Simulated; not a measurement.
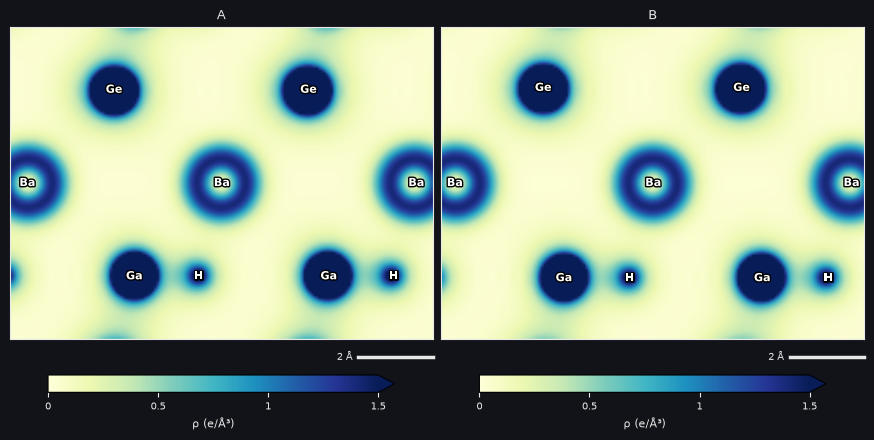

BaGaGeH. The valence charge density (pseudo) of two cells that differ in size, on the (110) plane of each (indices in the axes of the calculation cell), at one length scale and on one colour scale; one has 21.4 and the other 22.7 Å³ an atom.

Space group P3m1.

Level of theory: DFT, PBEsol, PAW with the program's default frozen-core files, scalar-relativistic.

In a PAW calculation such maps are meaningful between the atoms, not at the nuclei.

Question: Which is the denser cell? Describe the effect of the change.

Answer: Panel A is the smaller cell, by 6 % in volume. From the larger cell to the smaller, Ba–Ge goes from 3.50 to 3.43 Å, and the density at its midpoint from 0.1 to 0.11 e/Å³; Ba–H goes from 2.63 to 2.58 Å, and the density at its midpoint from 0.25 to 0.28 e/Å³; Ga–H goes from 1.77 to 1.74 Å, and the density at its midpoint from 0.57 to 0.61 e/Å³; the pressure goes from −4.1 to −1.9 GPa.

Timing: of two timed runs behind this (inputs of 4 atoms), the shorter took 31 s of wall time and the longer 37 s, on one thread of Intel Xeon at 2.5 GHz (Skylake/Cascade Lake). The hosts were shared, so the times are rough. The program was a development build.
